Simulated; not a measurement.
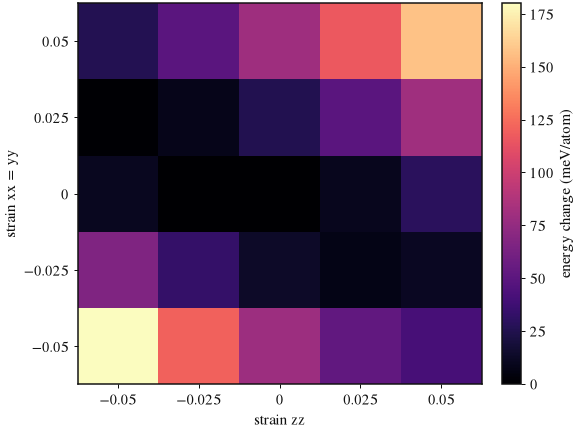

The picture above shows the map of the energy change over strain zz and strain xx = yy.

Method: biaxial strain in the xy plane and strain along z of a crystal, fractional coordinates fixed, by plane-wave density functional theory with PAW datasets, free energies less that of the undisturbed cell, pressure positive in compression. Level: PBEsol, no spin polarisation.

> For which of these solids was it computed?
A. K, Im-3m (No. 229), 71.8 Å³/atom
B. MgS, Fm-3m (No. 225), 17.6 Å³/atom
C. CuAu, P4/mmm (No. 123), 14.4 Å³/atom

C, CuAu: energy change from 0 meV/atom to 180 meV/atom. The others give: MgS, energy change from 0.00 meV/atom to 95.05 meV/atom; K, energy change from 0.00 meV/atom to 18.62 meV/atom.

For CuAu, limits of the calculation: reference crystal is not relaxed.

For K, limits of the calculation: reference crystal is not relaxed.

For MgS, limits of the calculation: reference crystal is not relaxed.

Time and hardware: 75 of the runs behind this (PBEsol single point) took 1.3 to 20 s of wall time each (median 7.8 s), on one thread of various Arm Neoverse processors. The hosts were shared, and the program was a development build.
